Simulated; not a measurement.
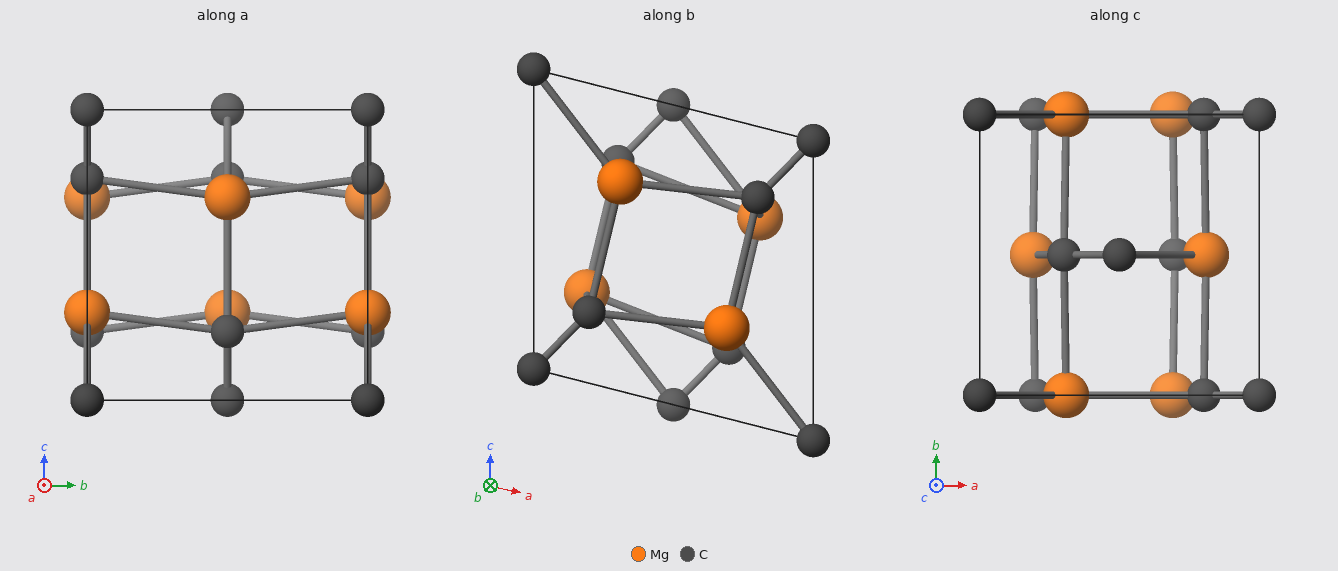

The image is a ball-and-stick drawing of a crystal, viewed along the a axis, along the b axis and along the c axis. The wireframe shows the conventional unit cell.

Edges and angles: a = 4.842 Å, b = 4.706 Å, c = 5.027 Å, α = 90.00°, β = 104.34°, γ = 90.00°.

Bonds shown: C–C up to 1.76 Å, C–Mg up to 2.82 Å (cut-off distances).

The composition is Mg2C3.

Q: Which of the Bravais lattices applies?

A: Base-centred monoclinic.

Q: Which space group does it belong to?

A: C2/m (No. 12), with Mg on 4i, C on 4i and C on 2a.

It goes back to a structure as deposited in the Crystallography Open Database. Earlier steps of the study, as a rule a relaxation of our own, may have changed the cell and positions, so they can lie some per cent off the listed ones. A calculation with the program used it as input.

Cost: the run behind this (5 atoms in its input) took 16 s on one thread of Arm Neoverse V2, with a peak memory of 0.36 GiB. The host was shared, and the program was a development build.
